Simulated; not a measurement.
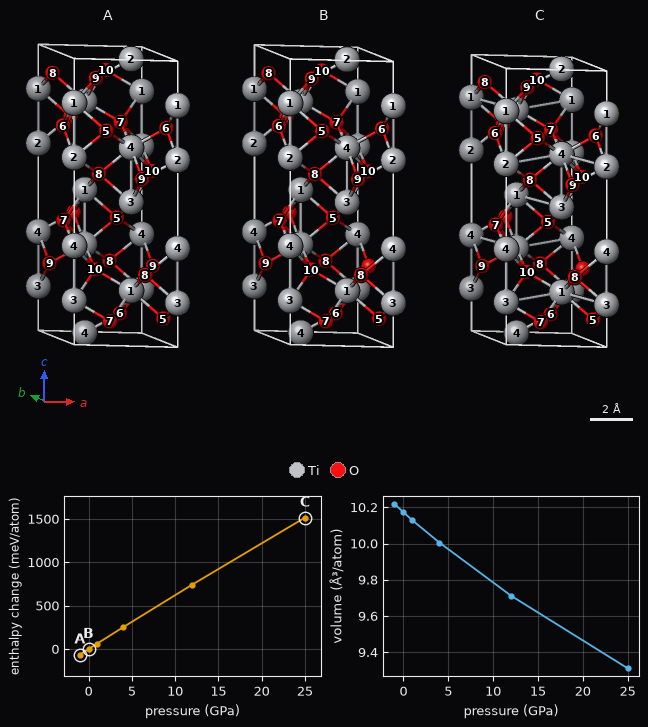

Members of a series of calculations on a crystal of Ti2O3 (set up in R-3c), marked on the first curve. Style: ball-and-stick. Shown: the conventional cell (3 times the calculation's cell), slightly off an axis. Lengths and directions refer to the drawn axes.

Method: DFT PBEsol, scalar-relativistic, plane waves, PAW. (plane-wave cutoff 420 eV; k-point mesh 12 × 12 × 12; occupations gaussian; smearing width 0.1 eV; no spin polarisation)

### Describe the series.

The structure is relaxed at several pressures. A (pressure −1.0 GPa): enthalpy change −63.6 meV/atom, volume 10.22 Å³ per atom. B (pressure 0.0 GPa): enthalpy change 0.0 meV/atom, volume 10.17 Å³ per atom. C (pressure 25.0 GPa): enthalpy change 1515 meV/atom, volume 9.31 Å³ per atom. The rest compares A with C. The drawn cell changes as follows: a = b 5.047 → 4.903 Å (−2.8 %), c 13.899 → 13.417 Å (−3.5 %); the volume changes by −8.9 %. Among the bonded contacts that change: Ti–Ti 2.933 → 2.851 Å, Ti–Ti 2.652 → 2.570 Å, O–Ti 2.002 → 1.932 Å.

Run times: 6 of the runs behind this (inputs of 10 atoms) took 2 to 5.1 min of wall time each (median 2.4 min), on 2 threads of Intel Xeon Platinum 8488C (Sapphire Rapids). For example: PBEsol cell relaxation, 5.1 min. The hosts were shared, so the times are rough. The program was a development build.
